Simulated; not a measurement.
# Band-structure calculation, with input and output: SrC2

System: SrC2 (I4/mmm, 3 atoms in the cell).
Method: DFT, PBE, plane waves, PAW, no spin polarisation.

The structure derives from a Materials Project entry. The geometry comes from this level: r2SCAN. Figures and captions count atoms from 1; the log counts them from 0 in places.

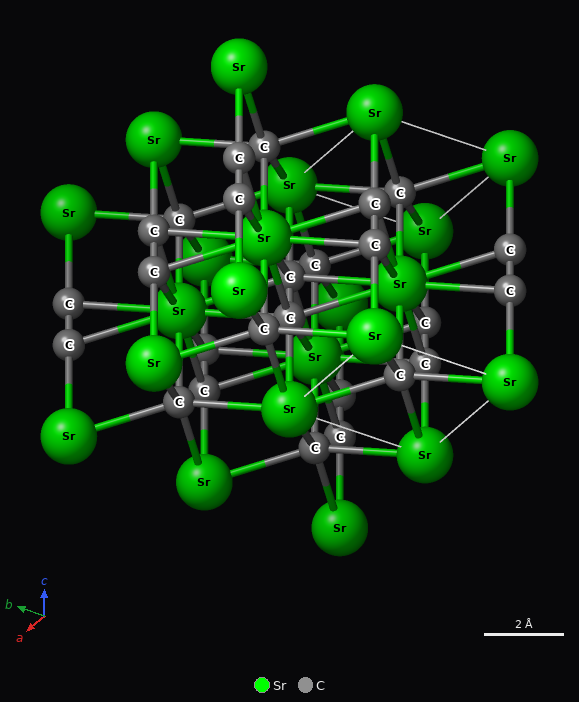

Fig. 1: The structure (ball-and-stick view of the cell 2 times as large as that of the calculation, set on its symmetry axes, repeated 2 × 2 × 1, seen at an oblique angle).

## Input
```yaml
crystal:
  lattice:
    - [-2.0504760916, 2.0504760916, 3.4029309024]
    - [2.0504760916, -2.0504760916, 3.4029309024]
    - [2.0504760916, 2.0504760916, -3.4029309024]
  atoms:
    - { symbol: Sr, position: [0.0, 0.0, 0.0] }
    - { symbol: C, position: [0.4079583394, 0.4079583394, 0.0] }
    - { symbol: C, position: [0.5920416606, 0.5920416606, 0.0] }
kpoints:
  mp_grid: { grid: [8, 8, 8] }
  band_path:
    path:
      - [[0.0, 0.0, 0.0], [-7.66225732363e-18, 7.66225732363e-18, 0.5], [0.25, 0.25, 0.25], [-1.990591282353e-17, 0.5, 1.990591282353e-17], [0.0, 0.0, 0.0], [0.5, 0.5, -0.5], [0.3407701737804, 0.6592298262196, -0.3407701737804]]
      - [[-0.3407701737804, 0.3407701737804, 0.3407701737804], [0.0, 0.0, 0.0]]
      - [[-7.66225732363e-18, 7.66225732363e-18, 0.5], [-0.1815403475608, 0.1815403475608, 0.5]]
      - [[0.5, 0.5, -0.1815403475608], [0.5, 0.5, -0.5]]
    npoints: 10
hamiltonian:
  xc: pbe
scf:
  occupations: { method: fermi_dirac, width: 0.02 }
  n_extra_bands: 4
output:
  forces: true
  stress: true
  eigenvalues: true
  write_density: true
  write_potential: true
  elf: true
  volumetric_format: npy
```

Machine: 2 threads of Arm Neoverse V2, 24 GiB of memory available, shared host.

Run as:
```bash
dft run input.yaml --threads 2 --pin off --max-ram 2211MiB --backend cpu --events-out ev --progress --plain --runs-dir out
```

## Output
```
scf.n_extra_bands = 4 over 9 filled bands (N_el = 18.0): the run solves 13 bands
Engine: dft, aarch64-unknown-linux-gnu
Pseudopotentials: kind: paw
Pseudopotential: Sr, paw, valence charge 10, recommended cutoff 420 eV (normal), Sr.paw
Pseudopotential: C, paw, valence charge 4, recommended cutoff 420 eV (normal), C.paw
Functional definition: PBE
  parameter kappa = 0.804
  parameter beta = 0.06672455060314922
  exchange = pbe_x(kappa = kappa, mu = beta*pi^2/3)
  correlation = pbe_c(beta = beta)
Crystal: 3 atoms, lattice volume = 57.230 Å³
Basis set: ecut = 420 eV, 1143 PW (Γ), exchange–correlation on 60×60×60 points (8 copies of the dense FFT grid, shifted against one another)
Bands: 13, of which v1, the nominal top of the filled ones, is band 9 counted from 1 (8 counted from 0)
Symmetry: 16 space group operations
Space group: I4/mmm (ITA 139), of the structure as read, at distance tolerance 3.9e-5 Å
k-points: 59 of 512
Non-local potential: Sr, projectors of the file, l = 0: 3, l = 1: 2, l = 2: 2
Non-local potential: C, projectors of the file, l = 0: 2, l = 1: 2, l = 2: 1
PAW form: soft (Blöchl's): semilocal exchange-correlation on the pseudo side does not see the compensation charge
PAW one-centre angular grid: Sr, 110 points (default); XC on 64 Gauss nodes
PAW one-centre angular grid: C, 110 points (default); XC on 64 Gauss nodes
Initial density: superposition of atomic densities (neutral atoms: chi_scale 0, normalization atom), corrected by the library's trained network
Initial wavefunctions: pseudopotential atomic-orbital guess
Functional: x = pbe(κ = 0.804, μ = 0.2195149727645171), c = pbe(β = 0.06672455060314922)
SCF iter   1: F=—  HF=-4046.038954 eV  |F-HF|=—  |Δ(HF+E_count)|=         —  Δρ=2.03e-3  dr2=1.91e-3  ethr=1.77e-3  ⟨swp⟩=7.7  Hψ=5719  notcnv=0
preconditioner: auto → none  [insulator: Δε(μ)=1.700 eV  Ē_g=13.842 eV  σ=0.020 eV  W_gap=1.00  n_scr=14 (ndim 8)  ℏωp=19.6 eV  f_vac=0.000  D(μ)=0.00/eV (n_scr^D=0)  ε∞_Penn≈3.0]
SCF iter   2: F=—  HF=-4046.042813 eV  |F-HF|=—  |Δ(HF+E_count)|=   3.86e-3  Δρ=1.01e-3  dr2=4.20e-4  ethr=1.06e-5  ⟨swp⟩=2.8  Hψ=2086  notcnv=0
SCF iter   3: F=—  HF=-4046.043345 eV  |F-HF|=—  |Δ(HF+E_count)|=   5.32e-4  Δρ=5.24e-4  dr2=5.90e-5  ethr=2.33e-6  ⟨swp⟩=2.0  Hψ=1000  notcnv=0
SCF iter   4: F=—  HF=-4046.043694 eV  |F-HF|=—  |Δ(HF+E_count)|=   3.48e-4  Δρ=8.84e-5  dr2=7.51e-6  ethr=3.28e-7  ⟨swp⟩=3.0  Hψ=1394  notcnv=0
SCF iter   5: F=—  HF=-4046.043692 eV  |F-HF|=—  |Δ(HF+E_count)|=   2.08e-6  Δρ=3.13e-5  dr2=9.63e-7  ethr=4.17e-8  ⟨swp⟩=2.1  Hψ=990  notcnv=0
SCF iter   6: F=-4046.043691 eV  HF=-4046.043691 eV  |F-HF|=5.16e-8  |Δ(HF+E_count)|=   2.31e-7  Δρ=8.65e-6  dr2=7.04e-8  ethr=5.56e-10  ⟨swp⟩=9.0  Hψ=5693  notcnv=0
SCF 1 converged in 6 iterations: F = -4046.043691 eV  dr2 = 7.04e-8
  greatest PAW one-centre occupation: 0.987 electrons in one spin orbital (limit 2), on the Sr atom at site 0 (counted from 0), in its partial waves of l = 0
NSCF: frozen V_eff on 94 k-points
SCF converged after 6 iterations
Free energy (F): -4046.043691 eV
Harris-Foulkes:  -4046.043691 eV  (|F-HF|=5.16e-8)
Internal energy: -4046.043691 eV  (E = F + TS)
E sigma→0 (E₀):  -4046.043691 eV
Fermi energy:    5.579896 eV
--- Per-component energies (eV) ---
  E_band       = -111.481075
  E_kinetic    = 418.239993
  E_local      = -907.347044  (includes V_loc(G=0)·N_el)
  E_nonlocal   = 258.520472
  E_hartree    = 225.638216
  E_xc         = -268.148275
  E_vxc        = -279.080732  (∫ρ·V_xc dr)
  E_paw        = -2892.388418  (= ΣΔE_a)
  E_vpaw       = -53.088741  (= ΣTr[D̂ρ^β])
  E_aug_tail   = 0.000012  (compensation charges beyond the density's cutoff)
  E_ewald      = -880.558649
  E_smearing   = -0.000000  (= −TS)
  E_closure    = -0.000000  (closes the sum)
  Σ components = -4046.043691   (vs F -4046.043691, Δ=0.00e0)
--- Forces (eV/Å), atoms counted from 1 ---
  atom   1  Sr    -0.00000000     0.00000000     0.00000000
  atom   2  C      0.00000000    -0.00000000    -0.62463149
  atom   3  C      0.00000000    -0.00000000     0.62463149
  max |Σ_I F_I| component: 2.22e-16 eV/Å
--- Stress (GPa, compression-positive) ---
        0.557008       0.000000       0.000000
        0.000000       0.557008      -0.000000
        0.000000       0.000000       2.173241
  P = ⅓ Tr σ = 1.0958 GPa (10.958 kbar)
--- Band table (eV; the first three rows and the last of 59) ---
  k-point 0: bands = ["-28.4799", "-10.4665", "-10.4665", "-10.3589", "-7.6781", "2.3603", "2.6040", "3.8718", "3.8718", "8.2891", "8.2891", "9.3596", "10.1357"]
  k-point 1: bands = ["-28.4762", "-10.5490", "-10.4881", "-10.3678", "-7.5476", "2.2501", "2.5232", "3.6528", "3.7842", "7.9022", "8.8561", "9.8986", "10.6151"]
  k-point 2: bands = ["-28.4673", "-10.6698", "-10.5403", "-10.3898", "-7.3903", "2.0617", "2.3663", "3.6424", "3.6476", "7.1780", "10.2671", "11.2550", "11.2853"]
  k-point 58: bands = ["-28.4676", "-10.5696", "-10.5144", "-10.5144", "-7.5380", "1.0660", "3.5119", "3.5119", "4.7088", "8.1535", "10.7701", "11.6509", "11.6509"]
```

## File rho_z.tsv
```
# z_ang	rho[e/angstrom^3]
# format = dft-planar-average/11
# lattice	-2.050476092	2.050476092	3.402930902
# lattice	2.050476092	-2.050476092	3.402930902
# lattice	2.050476092	2.050476092	-3.402930902
# sites	3
# site	38	0.000000000	0.000000000	0.000000000
# site	6	0.000000000	0.000000000	2.776508080
# site	6	0.000000000	0.000000000	4.029353725
0.000000	6.851238e-1
0.149030	6.752325e-1
0.298059	6.455587e-1
0.447089	5.965442e-1
0.596118	5.302633e-1
0.745148	4.516368e-1
0.894178	3.683697e-1
1.043207	2.889951e-1
1.192237	2.201559e-1
1.341267	1.650258e-1
1.490296	1.236064e-1
1.639326	9.406971e-2
1.788355	7.403435e-2
1.937385	6.133479e-2
2.086415	5.435911e-2
2.235444	5.214065e-2
2.384474	5.435911e-2
2.533503	6.133479e-2
2.682533	7.403435e-2
2.831563	9.406971e-2
2.980592	1.236064e-1
3.129622	1.650258e-1
3.278651	2.201559e-1
3.427681	2.889951e-1
3.576711	3.683697e-1
3.725740	4.516368e-1
3.874770	5.302633e-1
4.023800	5.965442e-1
4.172829	6.455587e-1
4.321859	6.752325e-1
```

## File v_z.tsv
```
# z_ang	v_es[eV]	v_tot[eV]
# format = dft-planar-average/11
# xc	pbe
# density_cutoff_ev	1680
# datasets	Sr=:simpson_from_first_knot:soft	C=:simpson_from_first_knot:soft
# lattice	-2.050476092	2.050476092	3.402930902
# lattice	2.050476092	-2.050476092	3.402930902
# lattice	2.050476092	2.050476092	-3.402930902
# sites	3
# site	38	0.000000000	0.000000000	0.000000000
# site	6	0.000000000	0.000000000	2.776508080
# site	6	0.000000000	0.000000000	4.029353725
0.000000	-1.119479e1	-2.374835e1
0.149030	-1.065401e1	-2.312373e1
0.298059	-9.120554e0	-2.133484e1
0.447089	-6.824774e0	-1.863178e1
0.596118	-4.068804e0	-1.536207e1
0.745148	-1.195461e0	-1.188883e1
0.894178	1.433428e0	-8.586011e0
1.043207	3.533383e0	-5.774581e0
1.192237	5.046318e0	-3.539071e0
1.341267	6.100274e0	-1.770553e0
1.490296	6.828475e0	-3.814823e-1
1.639326	7.340705e0	7.051257e-1
1.788355	7.708605e0	1.545612e0
1.937385	7.956779e0	2.105230e0
2.086415	8.095691e0	2.360872e0
2.235444	8.140002e0	2.418176e0
2.384474	8.095691e0	2.360872e0
2.533503	7.956779e0	2.105230e0
2.682533	7.708605e0	1.545612e0
2.831563	7.340705e0	7.051257e-1
2.980592	6.828475e0	-3.814823e-1
3.129622	6.100274e0	-1.770553e0
3.278651	5.046318e0	-3.539071e0
3.427681	3.533383e0	-5.774581e0
3.576711	1.433428e0	-8.586011e0
3.725740	-1.195461e0	-1.188883e1
3.874770	-4.068804e0	-1.536207e1
4.023800	-6.824774e0	-1.863178e1
4.172829	-9.120554e0	-2.133484e1
4.321859	-1.065401e1	-2.312373e1
```

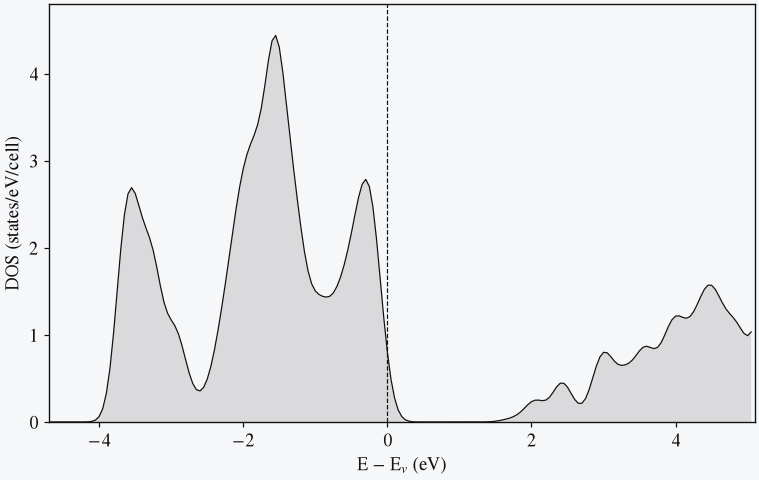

Fig. 2: Density of states (the curve is built from the levels of the k mesh with Gaussians 0.3 eV wide, which also blur the band edges), with energies from the valence-band top. There is a gap of 1.69 eV on the k-point mesh. Small ripples come from the finite k-point mesh.

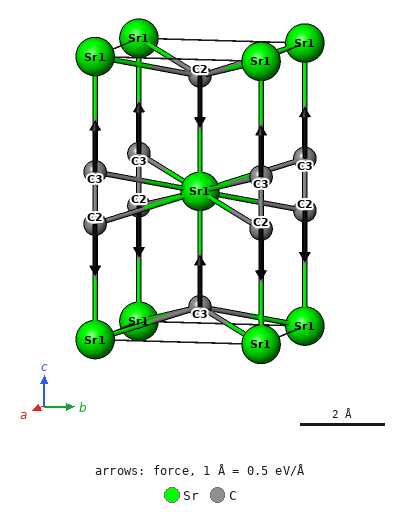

Fig. 3: Forces on the atoms as black arrows (ball-and-stick view of the cell 2 times as large as that of the calculation, set on its symmetry axes, seen slightly off an axis; atoms are numbered from 1 in the order of the input). The largest act on C2, C3 (0.62 eV/Å). The geometry is not a stationary point of this energy.

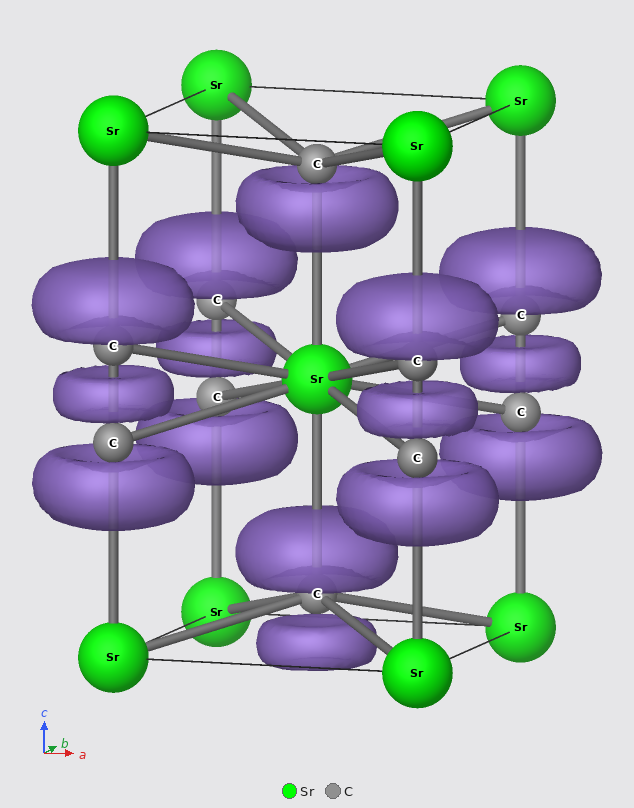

Fig. 4: Isosurface of the ELF at 0.75 (purple), seen slightly off an axis. Only the valence region is drawn (cores and ρ < 0.01 e/Å³ removed). Sticks mark near contacts. The outline is the cell set on symmetry axes. The ELF exceeds this value in two regions between bonded C–C atoms (shared pairs) and four lobes of the valence shell of C pointing towards Sr, counted in one cell of 6 atoms. Along the contacts the grid gives the following. C–C (1.25 Å): the ELF peaks at about 0.90 between the atoms (inside overlapping PAW spheres, so only a guide); a multiple bond by its length, whose ELF region spreads away from the axis. Sr–C (2.78 Å): the ELF peaks at about 0.95 in the valence shell of C, 0.7 Å from its nucleus, and drops to about 0.10 between the two atoms (a largely ionic contact). In a PAW calculation such maps are meaningful between the atoms, not at the nuclei.

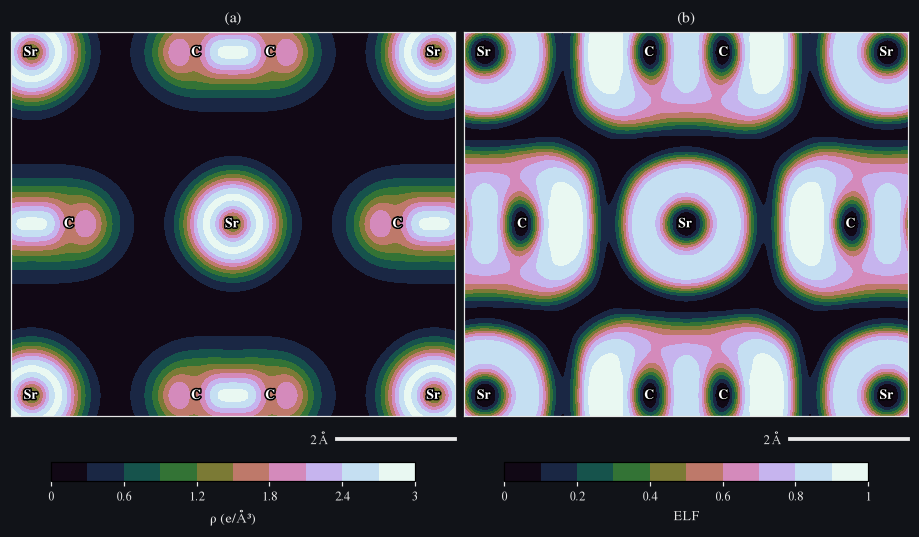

Fig. 5: (a) valence pseudo-density; (b) electron localisation function on the (110) plane of the conventional cell. Atoms in the plane: Sr and C. C–C (1.25 Å): ρ at the midpoint is about 2.8 e/Å³, a local maximum along the line; the ELF peaks at about 0.90 between the atoms (inside overlapping PAW spheres, so only a guide); a double or triple bond. Sr–C (2.78 Å): the density is about 0.19 e/Å³ at the midpoint; the ELF peaks at about 0.95 in the valence shell of C, 0.7 Å from its nucleus, and drops to about 0.10 between the two atoms, which marks two separate closed shells. Sr–C (2.97 Å): ρ at the midpoint is about 0.12 e/Å³; the ELF peaks at about 0.70 in the valence shell of C, 0.8 Å from its nucleus, and drops to about 0.05 between the two atoms (a largely ionic contact). Away from the nuclei the density in this plane falls to 0.05 e/Å³ at its lowest. The strong features right at Sr lie inside the PAW spheres (semicore, d or f shells) and say nothing about bonding.

## Summary

```tsv
quantity	value
outcome	converged
space group (tolerance 0.01 Å)	I4/mmm (139)
electrons treated	18
free energy	−4046.0437 eV
Fermi energy	5.580 eV
gap on the k-point mesh	1.69 eV
pressure	1.10 GPa
largest force (length of the vector)	0.625 eV/Å
wall time	2.1 s (CPU time 4 s)
peak memory	0.32 GiB
```
